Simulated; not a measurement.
## A series of single points on Ti3Al

System: Ti3Al (Pm, 4 atoms in the cell).
Method: DFT PBE, scalar-relativistic, plane waves, PAW, PAW set soft_1, no spin polarisation.

The 6 runs differ only in the geometry, by a shift of atoms along one path in a fixed cell. The shift s is measured from run 4: Ti1 moves along the Cartesian direction (0.00, −1.00, 0.00), and Ti2, Ti3 and Al4 with it in fixed proportion. The structure derives from a Materials Project entry.

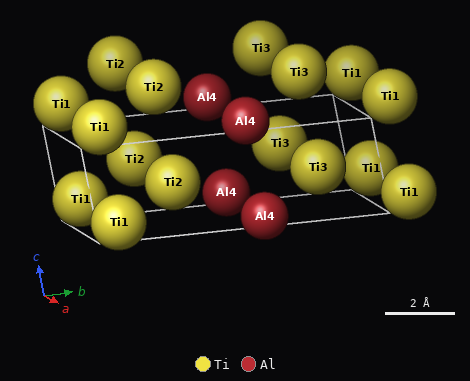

Figure 1. The structure of run 4 (spheres-only view of the cell of the calculation, set on other vectors, repeated 2 × 1 × 2, seen slightly off an axis; atoms are numbered from 1 in the order of the input). An atom can appear more than once, as a periodic image.

### Input of run 4
```yaml
crystal:
  lattice:
    - [2.9297375378, 0.0, 0.0]
    - [-1.4648687689, 2.5372271341, 0.0]
    - [0.0, 0.0, 9.2315308735]
  atoms:
    - { symbol: Ti, position: [0.6059897722, 0.2889147638, 0.0] }
    - { symbol: Ti, position: [0.3524913239, 0.6806912891, 0.75045757] }
    - { symbol: Ti, position: [0.3524913239, 0.6806912891, 0.24954243] }
    - { symbol: Al, position: [0.7063363779, 0.3623735775, 0.5] }
basis:
  ecutwfc: 520.0
kpoints:
  mp_grid: { grid: [15, 15, 6] }
hamiltonian:
  xc: pbe
  pseudopotentials: { kind: paw, paw: { folder: soft_1 } }
scf:
  occupations: { method: gaussian, width: 0.15 }
output:
  forces: true
  stress: true
  eigenvalues: true
```

Command:
```bash
dft run input.yaml --threads 2 --pin off --max-ram 4096MiB --backend cpu --events-out ev --progress --plain --runs-dir out
```

Lattice vectors (Å) and fractional positions of run 4:
```
   2.929738    0.000000    0.000000
  -1.464869    2.537227    0.000000
   0.000000    0.000000    9.231531
Ti  0.605990  0.288915  0.000000
Ti  0.352491  0.680691  0.750458
Ti  0.352491  0.680691  0.249542
Al  0.706336  0.362374  0.500000
```

Run 3 differs from it as follows:
```diff
-    - { symbol: Ti, position: [0.6059897722, 0.2889147638, 0.0] }
-    - { symbol: Ti, position: [0.3524913239, 0.6806912891, 0.75045757] }
-    - { symbol: Ti, position: [0.3524913239, 0.6806912891, 0.24954243] }
-    - { symbol: Al, position: [0.7063363779, 0.3623735775, 0.5] }
+    - { symbol: Ti, position: [0.6504083418, 0.3777519029, 0.0] }
+    - { symbol: Ti, position: [0.3384667014, 0.6526420442, 0.75045757] }
+    - { symbol: Ti, position: [0.3384667014, 0.6526420442, 0.24954243] }
+    - { symbol: Al, position: [0.6772961338, 0.3042930892, 0.5] }
```

### Results, with one run withheld

```csv
run,shift s of Ti1 (Å),"free energy per atom, from the lowest run given (meV)",pressure (GPa),force along the path (eV/Å)
1,−0.4507,29.97,−0.22,0.669
2,−0.3380,12.68,−0.13,0.536
3,−0.2254,?,?,?
4,0.0000,0.00,−0.04,−0.301
5,0.1126,13.44,−0.15,−0.658
6,0.2253,37.14,−0.37,−1.023
```

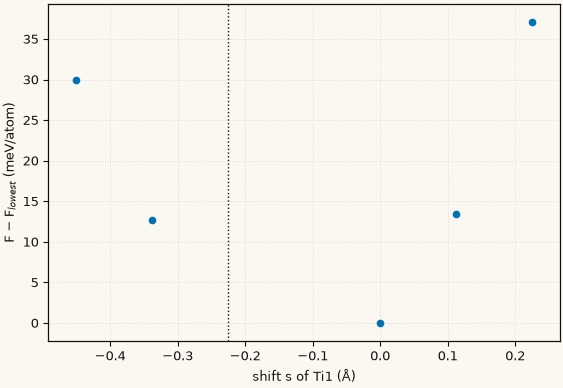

Figure 2. Free energy per atom of the runs given; the dotted line marks run 3.

Fit the runs given and predict run 3.

A cubic polynomial in the coordinate, fitted to the 5 runs given, misses them by at most 0.15 meV per atom. With x = s + 0.0902, it reads F = −3.5098 + 8.9603 x + 334.84 x² + 144.71 x³ (meV per atom). At run 3 it gives 1.04 meV per atom, and the run itself gives 0.72. The slope of the fit gives a force −dF/ds of 0.295 eV/Å along the path (summed over the atoms that move), and the printed forces give 0.302 eV/Å. The fit has its minimum at s = −0.1037 Å.

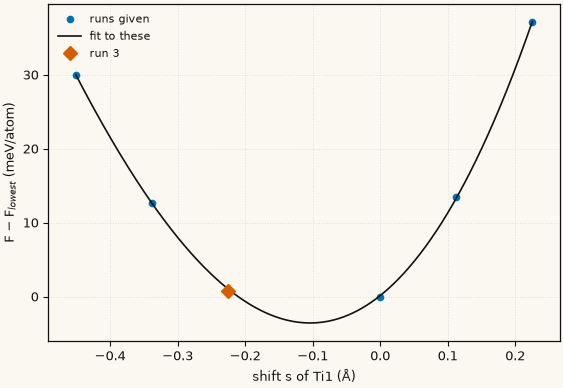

Figure 3. The fit and the withheld run.

### Output, shortened to warnings, some set-up lines, iterations and results (run 3)
```
Basis set: ecut = 520 eV, 1907 PW (Γ), exchange–correlation on 48×48×144 points (8 copies of the dense FFT grid, shifted against one another)
Symmetry: 2 space group operations
k-points: 452 of 1350 (time reversal used)
Initial density: superposition of atomic densities (chi_scale 0.1, normalization cell, long waves kept (reshape's long-wave potential 0.04 eV rms))
[...]
SCF iter   1: F=—  HF=-8037.890732 eV  |F-HF|=—  |Δ(HF+E_count)|=         —  Δρ=5.15e-2  dr2=5.63e0  ethr=3.10e-3  ⟨swp⟩=4.7  Hψ=39498  notcnv=0
SCF iter   2: F=—  HF=-8037.305171 eV  |F-HF|=—  |Δ(HF+E_count)|=   5.86e-1  Δρ=2.51e-2  dr2=1.92e0  ethr=3.10e-3  ⟨swp⟩=2.0  Hψ=18907  notcnv=0  defer=14
SCF iter   3: F=—  HF=-8037.036824 eV  |F-HF|=—  |Δ(HF+E_count)|=   2.68e-1  Δρ=5.74e-3  dr2=1.21e-1  ethr=3.10e-3  ⟨swp⟩=2.0  Hψ=15343  notcnv=0  defer=14
SCF iter   4: F=—  HF=-8037.017509 eV  |F-HF|=—  |Δ(HF+E_count)|=   1.93e-2  Δρ=1.26e-3  dr2=3.16e-3  ethr=3.11e-4  ⟨swp⟩=1.4  Hψ=15179  notcnv=0  defer=8
SCF iter   5: F=—  HF=-8037.017300 eV  |F-HF|=—  |Δ(HF+E_count)|=   2.09e-4  Δρ=3.84e-4  dr2=2.50e-4  ethr=8.10e-6  ⟨swp⟩=2.0  Hψ=14184  notcnv=0  defer=8
SCF iter   6: F=—  HF=-8037.017272 eV  |F-HF|=—  |Δ(HF+E_count)|=   2.84e-5  Δρ=9.39e-5  dr2=1.06e-5  ethr=6.42e-7  ⟨swp⟩=1.7  Hψ=12075  notcnv=0  defer=8
SCF iter   7: F=—  HF=-8037.017257 eV  |F-HF|=—  |Δ(HF+E_count)|=   1.49e-5  Δρ=1.93e-5  dr2=2.89e-7  ethr=2.72e-8  ⟨swp⟩=2.1  Hψ=14009  notcnv=0  defer=8
SCF iter   8: F=-8037.017257 eV  HF=-8037.017257 eV  |F-HF|=2.26e-8  |Δ(HF+E_count)|=   5.36e-8  Δρ=4.38e-6  dr2=2.73e-8  ethr=2.56e-10  ⟨swp⟩=5.3  Hψ=43474  notcnv=0
SCF 1 converged in 8 iterations: F = -8037.017257 eV  dr2 = 2.73e-8
SCF converged after 8 iterations
Free energy (F): -8037.017257 eV
Harris-Foulkes:  -8037.017257 eV  (|F-HF|=2.26e-8)
Internal energy: -8036.973683 eV  (E = F + TS)
E sigma→0 (E₀):  -8036.995470 eV
Entropy (-TS):   -0.043574 eV (-10.893 meV/atom)
Fermi energy:    11.692016 eV
--- Per-component energies (eV) ---
  E_band       = -504.667629
  E_kinetic    = 864.561324
  E_local      = -3700.284496  (includes V_loc(G=0)·N_el)
  E_nonlocal   = 191.543555
  E_hartree    = 1564.753608
  E_xc         = -386.026348
  E_vxc        = -465.339131  (∫ρ·V_xc dr)
  E_paw        = -3595.721325  (= ΣΔE_a)
  E_vpaw       = -524.653423  (= ΣTr[D̂ρ^β])
  E_aug_tail   = -0.000083  (compensation charges beyond the density's cutoff)
  E_ewald      = -2975.799919
  E_smearing   = -0.043574  (= −TS)
  E_closure    = 0.000000  (closes the sum)
  Σ components = -8037.017257   (vs F -8037.017257, Δ=0.00e0)
--- Forces (eV/Å), atoms counted from 1 ---
  atom   1  Ti     0.24335523    -0.21069790     0.00000000
  atom   2  Ti    -0.09028391     0.06818886    -0.00454871
  atom   3  Ti    -0.09028391     0.06818886     0.00454871
  atom   4  Al    -0.06278894     0.07432071     0.00000000
  max |Σ_I F_I| component: 1.52e-6 eV/Å
--- Stress (GPa, compression-positive) ---
        0.665806      -0.914237       0.000000
       -0.914237      -0.940776       0.000000
        0.000000       0.000000       0.114825
  P = ⅓ Tr σ = -0.0534 GPa (-0.534 kbar)
```

Timing: 6 timed runs behind this (PBE single point; inputs of 4 atoms) took 71 to 73 s of wall time each (median 72 s), on 2 threads of Arm Neoverse N1. The hosts were shared with other jobs. The program was a development build.
